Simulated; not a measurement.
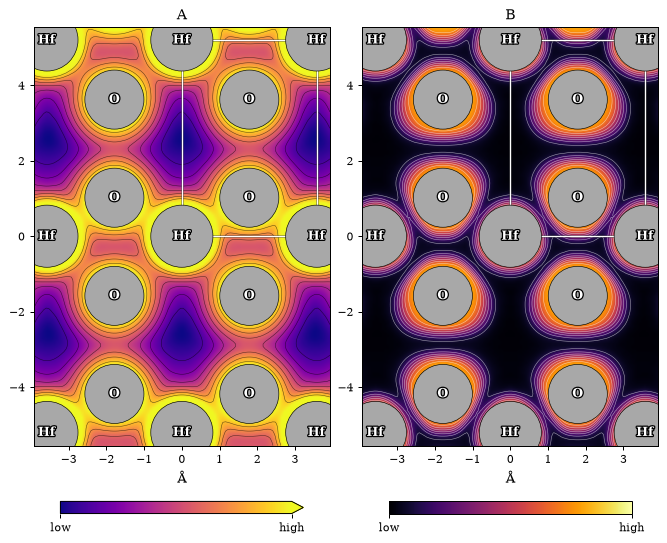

HfO$_{2}$: 2 fields on the (100) plane of the conventional cell, with unlabelled colour scales. Grey discs cover the atomic cores.

Space group P4₂/nmc; a cell that goes back to a database of computed crystals (as listed there, or changed since), not necessarily the ambient phase.

These are results of DFT r2SCAN, scalar-relativistic, plane waves, PAW, not measurements.

Match the panels to the quantities (electron localisation function and valence pseudo-density).

Panel A: valence pseudo-density. Panel B: electron localisation function. From the grid: Hf–O (2.06 Å): the density is about 0.82 e/Å³ at the midpoint; the ELF peaks at about 0.85 in the valence shell of O, 0.6 Å from its nucleus, and drops to about 0.20 between the two atoms: no localised pair shows between them. Hf–O (2.39 Å): ρ is about 0.33 e/Å³ halfway; the ELF is about 0.10 at the midpoint: no localised pair shows between them.

Time and hardware: a run of the r2SCAN cell relaxation behind this (6 atoms in its input) needed 32 s of wall time on one thread of AMD EPYC 9R45 (Zen 5), with a peak memory of 0.62 GiB. The host was shared, so the time is rough. The program was a development build.
